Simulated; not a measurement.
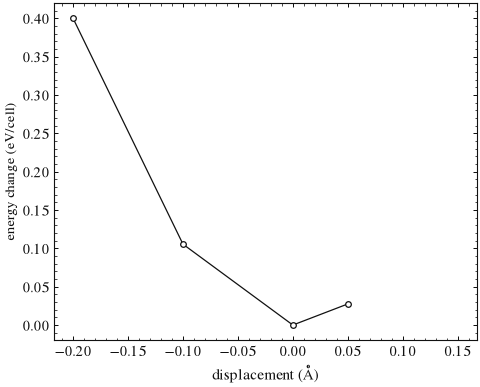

The figure shows the energy change against displacement for Ta₄C₃, space group R3m (No. 160).

Starting cell:
```xyz
7
Lattice="1.5589 0.9000 10.2186 -1.5589 0.9000 10.2186 0.0000 -1.8001 10.2186" Properties=species:S:1:pos:R:3 pbc="T T T"
Ta    0.0000    0.0000   11.4482
Ta    0.0000    0.0000   19.1440
Ta    0.0000    0.0000    6.4307
Ta    0.0000    0.0000   24.3539
C     0.0000    0.0000   15.4006
C     0.0000    0.0000   30.5255
C     0.0000    0.0000    2.5981
```

Calculation: one atom of a crystal moved along a line, all else fixed, by plane-wave density functional theory with PAW datasets, free energies less that of the undisturbed cell; scalar-relativistic. Level: r2SCAN, no spin polarisation.

wave cutoff 500 eV; k mesh 12×12×12; occupations Gaussian; smearing width 0.15 eV; k shift (0, 0, 0) (mesh steps); start relaxed; moved atom 4; direction (0, 0, 1) (Cartesian unit vector).

The point at displacement 0.15 Å is left out of the plot. What does the calculation give there?

```tsv
displacement (Å)	energy change (eV/cell)
0.15	0.2588
```

Time and hardware: 5 of the runs behind this (r2SCAN single point; inputs of 7 atoms) needed 49 to 92 s of wall time each (median 57 s), on 2 threads of Intel Xeon Platinum 8259CL (Skylake/Cascade Lake) or Intel Xeon at 2.5 GHz (Skylake/Cascade Lake). The hosts were shared, and the program was a development build.
